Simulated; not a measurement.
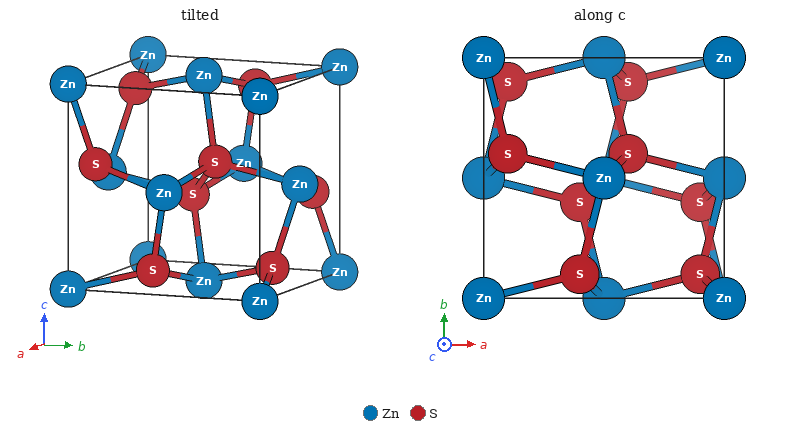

The structure above is drawn in ball-and-stick style and viewed slightly off an axis and along the c axis. The lines enclose the conventional unit cell; boundary atoms appear with their images.

Cell parameters: a = 5.999 Å, b = 5.999 Å, c = 5.999 Å, α = 90.00°, β = 90.00°, γ = 90.00°.

> Read off the composition.

ZnS$_{2}$. The cell holds 4 Zn, 8 S, counting shared atoms by their share.

> Give the space group.

Pa-3 (No. 205), with Zn on 4a and S on 8c.

> Which prototype does it follow?

Pyrite.

> To which atoms is each S bonded?

Three Zn and one S in a distorted tetrahedral arrangement (about 2.5 Å to Zn, 2.1 Å to S).

> Describe the connectivity.

The bonds build a three-dimensional framework.

The cell started as a structure listed in the Materials Project. Earlier steps of the study may have refined or changed the cell and positions. The program was used for an electronic-structure calculation on it.

At this level of theory the cell isn't at rest (stretched, at -6 GPa), so its distances can differ from those at equilibrium, the more so the softer the solid.

Time and hardware: the LDA single point behind this (12 atoms in its input) took 1.8 min of wall time on one thread of Intel Xeon Platinum 8259CL (Skylake/Cascade Lake), with a peak memory of 0.95 GiB. The host was shared, so the time is rough. The program was a development build.
